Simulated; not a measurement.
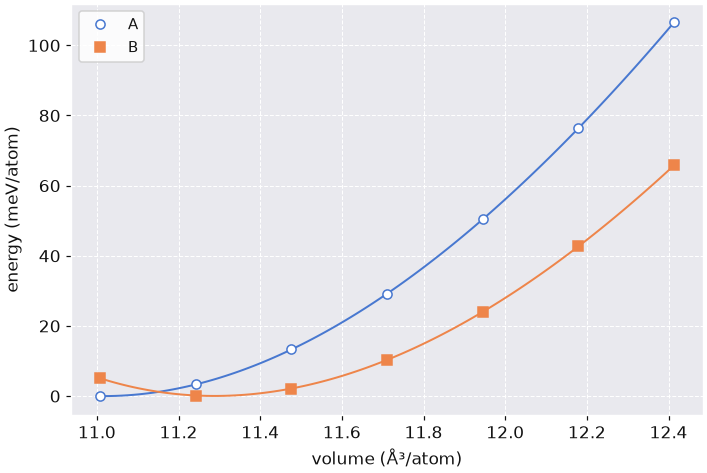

The figure compares two calculations of the energy against volume, each curve from its own zero. The first is for TiO₂, space group C2/c (No. 15).

The cell holds 6 atoms.

Computed with an electronic-structure code: all-electron LAPW DFT, no spin polarisation; energies at scaled volumes of the given cell, shape and fractions fixed, counted from the fit's minimum, third-order Birch-Murnaghan fit. Level: PBEsol.

```tsv
setting	value
k mesh	8×8×6
occupations	Fermi–Dirac
smearing width	0.05 eV
potentials	all electron LAPW, scalar relativistic
program settings	basis error eV/atom 0.002
```

In the second, the level changes from PBEsol to LDA.

Question: Which of A and B is the second calculation, and what did the change do?

Answer: A. The equilibrium volume falls from 11.29 to 11.02 Å³/atom (−2.4 %) and the bulk modulus rises from 222 to 238 GPa (+7.2 %).

For PBEsol, limits of the calculation: the atomic fractions, and in a volume scan the shape, are frozen while scaling, which makes layered, chain and framework solids too stiff.

For LDA, limits of the calculation: the fit and the printed pressures may not fully agree, or the minimum may lie near the end of the range; the atomic fractions, and in a volume scan the shape, are frozen while scaling, which makes layered, chain and framework solids too stiff.

V0 and the bulk modulus come from third-order Birch–Murnaghan fits.

Wall times with 6 atoms in the input: PBEsol equation of state, 5.4 min; LDA equation of state, 5.7 min. They ran on 4 threads of Intel Xeon at 2.7 GHz. This isn't a like-for-like benchmark. The hosts were shared, so the times are rough. The program was a development build.
